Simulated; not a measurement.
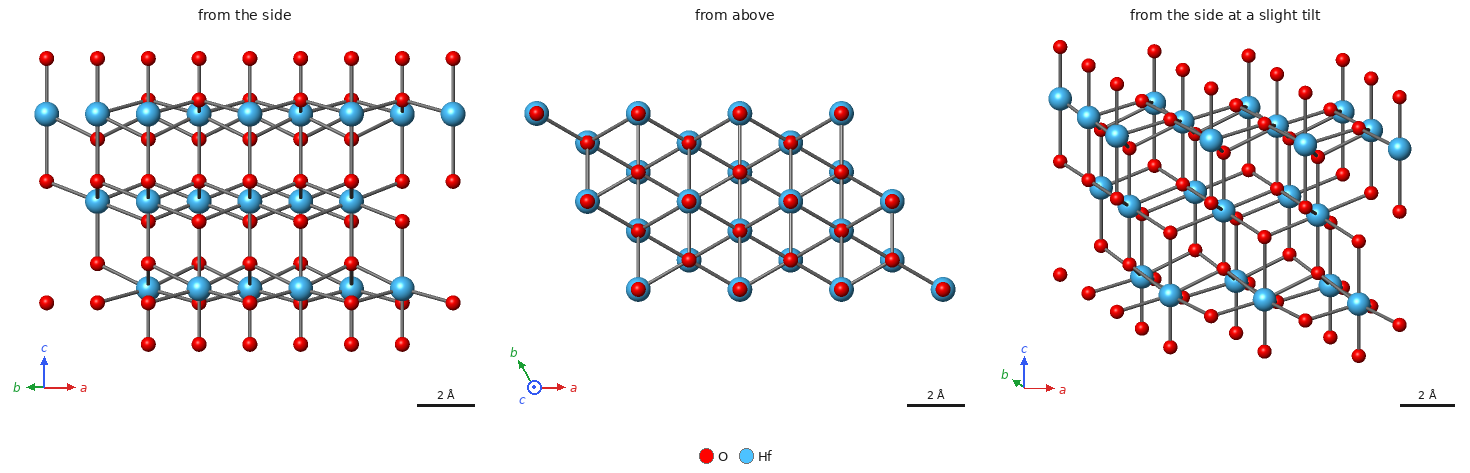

A ball-and-stick picture of a periodic slab, seen from the side, from above and from the side at a slight tilt. The surface normal points up in side views; the vacuum is left out. 3×2 cells are drawn in the plane, with atoms at the edges repeated.

The cell holds 3 Hf, 8 O. The slab was cut from bulk HfO2 (Fm-3m).

> How is each face terminated?

The top face ends in O, the bottom face in O. The two faces are alike.

> What height do the atoms span?

About 10 Å from the lowest to the highest atom.

> On which plane does the slab lie?

(1 1 1).

The model was built from a structure as deposited in the Crystallography Open Database, from which, or from its relaxed cell, a slab was cut. The atoms were relaxed in a fixed cell with DFT PBE, scalar-relativistic, plane waves, PAW.

Cost: the PBE relaxation behind this (11 atoms in its input) took 2.8 min of wall time on one thread of virtual AMD Turin (Zen 5), with a peak memory of 0.62 GiB. The host was shared, and the program was a development build.
